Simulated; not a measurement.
A series of calculations on CdS

### Scan

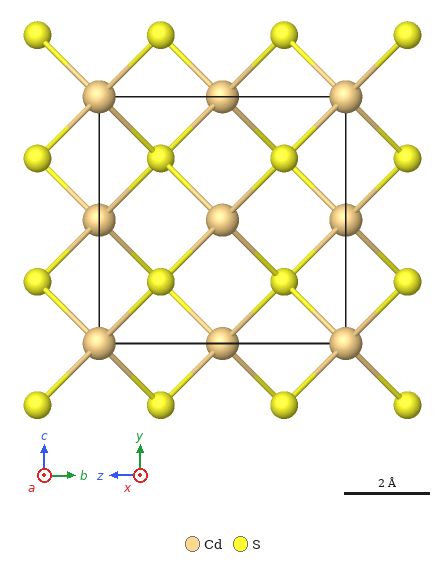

Energy scan for solid CdS (F-43m), in which the ratio of the cell's length along z to its lengths across, counted as 1 for the reference, is changed at fixed volume (a tetragonal or Bain path), with the atoms kept at their fractional coordinates. x, y and z are the Cartesian axes of the input. The picture shows the reference cell. Style: ball-and-stick. Shown: the conventional cell (4 times the calculation's cell), along the a axis. Lengths and directions refer to the drawn axes.

All numbers below come from DFT r2SCAN, scalar-relativistic, plane waves, PAW. Set-up: plane-wave cutoff 500 eV; k-point mesh 10 × 10 × 10; occupations gaussian; smearing width 0.05 eV; no spin polarisation. Energies (free energies at the smearing named) are counted from the cell as listed in its source, which wasn't relaxed.

```
CELL_PARAMETERS angstrom
0.00000 2.91000 2.91000
2.91000 0.00000 2.91000
2.91000 2.91000 0.00000
ATOMIC_POSITIONS crystal
Cd 0.00000 0.00000 0.00000
S 0.75000 0.75000 0.75000
```

What energies does the calculation give (the relative ratio: 0.650, 0.707, 0.780, 0.850, 0.920, 0.960, 1.000, 1.050, 1.100, 1.200, 1.300, 1.414, 1.500)?

Answer.
| axial ratio over its reference value | ΔE (meV/atom) |
| --- | --- |
| 0.650 | 103.2 |
| 0.707 | 65.0 |
| 0.780 | 34.8 |
| 0.850 | 16.4 |
| 0.920 | 4.9 |
| 0.960 | 1.3 |
| 1.000 | 0.0 |
| 1.050 | 2.2 |
| 1.100 | 9.2 |
| 1.200 | 40.2 |
| 1.300 | 97.3 |
| 1.414 | 197.6 |
| 1.500 | 298.2 |

Of the computed points the lowest is at the relative ratio 1.00, 0.0 meV/atom. The end points stand at 103.2 meV/atom (0.65) and 298.2 meV/atom (1.50). The unrelaxed reference is under a pressure of 1.9 GPa. The distortion takes the space group from F-43m to I-4m2. At the relative ratio 1.50 the cell of the drawing goes a 5.820 → 5.084 Å, b 5.820 → 7.626 Å, c 5.820 → 5.084 Å. The band gap on the mesh, 1.61 eV in the reference, closes at 1.50.

The computed profile:

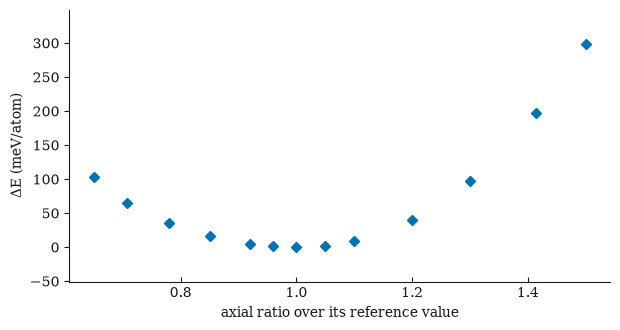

### Scan

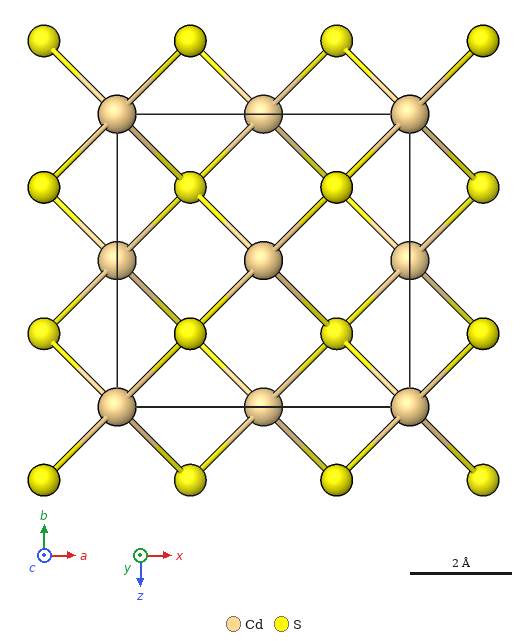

A scan of crystalline CdS (F-43m): the cell is strained equally along x and y and separately along z, with the atoms kept at their fractional coordinates. x, y and z are the Cartesian axes of the input. The picture shows the reference cell. Style: ball-and-stick. Shown: the conventional cell (4 times the calculation's cell), along the c axis. Lengths and directions refer to the drawn axes.

Method: DFT r2SCAN, scalar-relativistic, plane waves, PAW. Settings: plane-wave cutoff 500 eV; k-point mesh 8 × 8 × 8; occupations gaussian; smearing width 0.05 eV; no spin polarisation. Energies (free energies at the smearing named) are counted from the cell as listed in its source, which wasn't relaxed.

Input file:
```yaml
crystal:
  lattice:
    - [0.0, 2.91, 2.91]
    - [2.91, 0.0, 2.91]
    - [2.91, 2.91, 0.0]
  atoms:
    - { symbol: Cd, position: [0.0, 0.0, 0.0] }
    - { symbol: S, position: [0.75, 0.75, 0.75] }
basis:
  ecutwfc: 500
kpoints:
  mp_grid: { grid: [8, 8, 8] }
hamiltonian:
  xc: r2scan
scf:
  occupations: { method: gaussian, width: 0.05 }
output:
  forces: true
  stress: true
  eigenvalues: true
```

Run as
```bash
dft run input.yaml --threads 1 --pin off --max-ram 2560MiB --backend cpu --events-out ev --progress --plain --runs-dir out
```

> Give the energy at each point on a grid with rows −0.080, −0.040, 0.000, 0.040, 0.080 and columns −0.080, −0.040, 0.000, 0.040, 0.080 (strain along x and y; strain along z).

Rows: strain along x and y; columns: strain along z; values in meV/atom.

|  | −0.080 | −0.040 | 0.000 | 0.040 | 0.080 |
| --- | --- | --- | --- | --- | --- |
| −0.080 | 470 | 324 | 213 | 136 | 89 |
| −0.040 | 209 | 122 | 62 | 27 | 16 |
| 0.000 | 65 | 22 | 0 | −2 | 14 |
| 0.040 | 11 | 2 | 8 | 30 | 66 |
| 0.080 | 28 | 43 | 70 | 110 | 160 |

In pairs of (strain along x and y; strain along z): the lowest computed point lies at (0.000, 0.040) (−2 meV/atom), the highest at (−0.080, −0.080) (470 meV/atom). The valley is tilted: raising the in-plane strain is made harder by raising the strain along z. Over the ranges scanned the energy rises more along the first axis, the in-plane strain. The pressure runs from −7.8 GPa at (0.080, 0.080) to 31.6 GPa at (−0.080, −0.080).

### Energy map

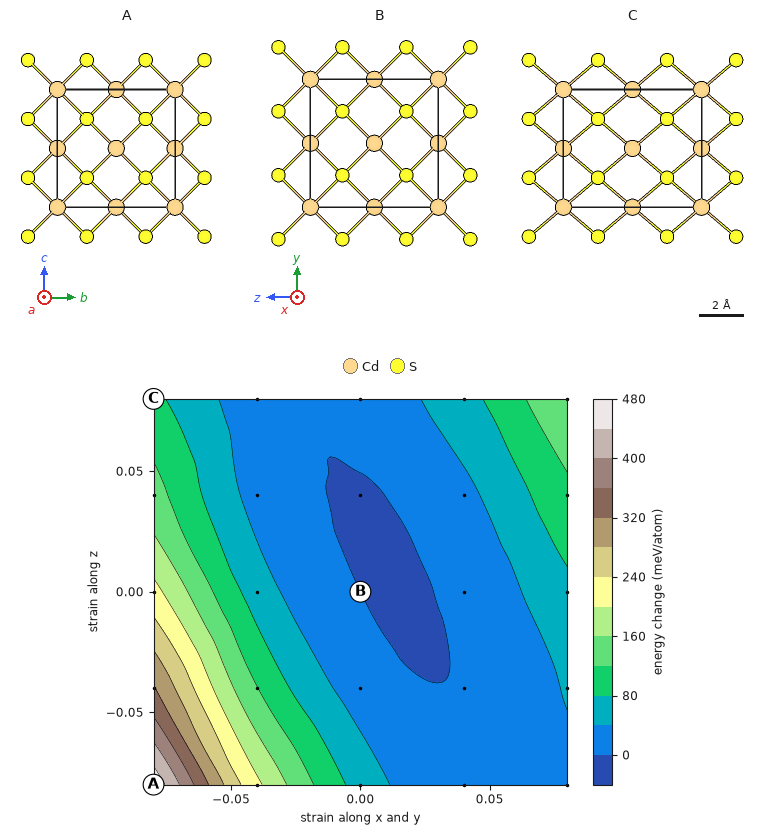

A scan of crystalline CdS (F-43m): the cell is strained equally along x and y and separately along z, with the atoms kept at their fractional coordinates. x, y and z are the Cartesian axes of the input. The map is interpolated between the computed points (dots). The lettered frames are marked on it. The picture is a ball-and-stick view of the conventional cell (4 times the calculation's cell), seen along the a axis. Lengths and directions refer to the drawn axes.

These are results of an electronic-structure code, DFT r2SCAN, scalar-relativistic, plane waves, PAW, not measurements. Settings: plane-wave cutoff 500 eV; k-point mesh 8 × 8 × 8; occupations gaussian; smearing width 0.05 eV; no spin polarisation. Energies (free energies at the smearing named) are counted from the cell as listed in its source, which wasn't relaxed.

**Where is the lowest point of the map, and what else does it tell?**

In pairs of (strain along x and y; strain along z): the lowest computed point lies at (0.000, 0.040) (−2 meV/atom), the highest at (−0.080, −0.080) (470 meV/atom). The valley is tilted: raising the in-plane strain is made harder by raising the strain along z. Over the ranges scanned the energy rises more along the first axis, the in-plane strain. The pressure runs from −7.8 GPa at (0.080, 0.080) to 31.6 GPa at (−0.080, −0.080). The frames lie at A (−0.080, −0.080): 470 meV/atom, B (0.000, 0.000): 0 meV/atom, C (−0.080, 0.080): 89 meV/atom.

Timing: 38 of the runs behind this (r2SCAN single point; inputs of 2 atoms) took 4.6 to 23 s of wall time each (median 13 s), on one thread of Arm Neoverse V1. The hosts were shared, and the program was a development build.
